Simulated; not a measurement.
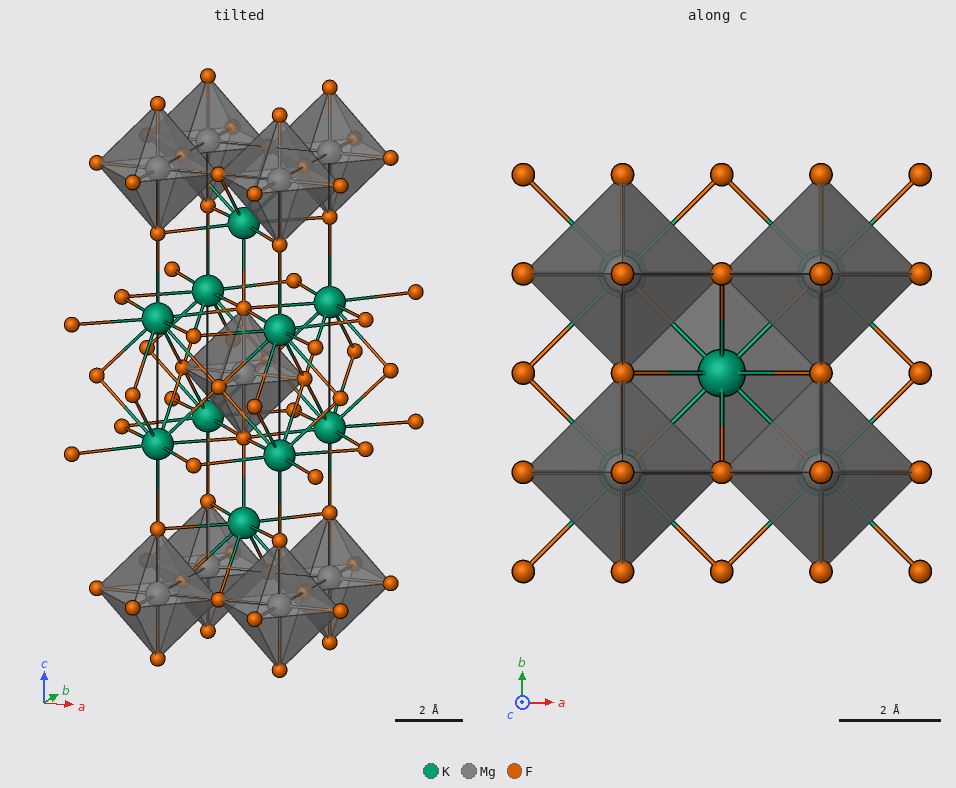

Figure: polyhedral view slightly off an axis and along the c axis. The lines enclose the conventional unit cell; boundary atoms appear with their images. Some atoms of the next cells are drawn as well.

K2MgF4, K₂NiF₄ type, space group I4/mmm (No. 139), a = 3.959 Å, b = 3.959 Å, c = 13.124 Å, α = 90.00°, β = 90.00°, γ = 90.00°. The cell started as a structure listed in the Materials Project. Earlier steps of the study, as a rule a relaxation of our own, may have changed the cell and positions, so they can lie some per cent off the listed ones. It was run through an electronic-structure code as a DFT input.

This one geometry was computed with an electronic-structure code (DFT, plane waves, PAW) at four levels of theory: HSE06, PBE0, PBE and r2SCAN. It was relaxed beforehand with r2SCAN.

Which level gives the highest pressure at this volume, and what does that say about its equilibrium volume?

Answer. Highest: PBE (3.2 GPa), which points to the largest equilibrium volume. Lowest, with the smallest volume: r2SCAN (0.0 GPa). Levels within 0.5 GPa of each other can't be told apart.

How does the band gap change with the level of theory?

Answer. PBE: a gap of 6.74 eV, indirect; r2SCAN: a gap of 7.50 eV, indirect; HSE06: a gap of 8.83 eV, indirect; PBE0: a gap of 9.61 eV, indirect.

Collect the results in a table.

Answer.
| level | cutoff (eV) | k-mesh of the run's cell | gap (eV) | pressure (GPa) |
| --- | --- | --- | --- | --- |
| HSE06 | 420 | 6×6×6 | 8.83 | 1.2 |
| PBE0 | 420 | 6×6×6 | 9.61 | 1.1 |
| PBE | 420 | 10×10×10 | 6.74 | 3.2 |
| r2SCAN | 500 | 10×10×10 | 7.50 | 0.0 |

Gaps are taken on the k-mesh, the band path or extra points of each run.

Wall time of the runs with 7 atoms in the input: PBE band structure, 3.9 s; r2SCAN single point, 7.6 s; PBE0 single point, 1.9 min; HSE06 single point, 2.4 min. They ran on 4 threads of Intel Xeon Platinum 8559C (Emerald Rapids). Launch command: `dft run input.yaml --threads 4 --pin off --max-ram 5529MiB --backend cpu --events-out ev --progress --plain --runs-dir out`. Each time covers all that its run computed. The hosts were shared, and the program was a development build.
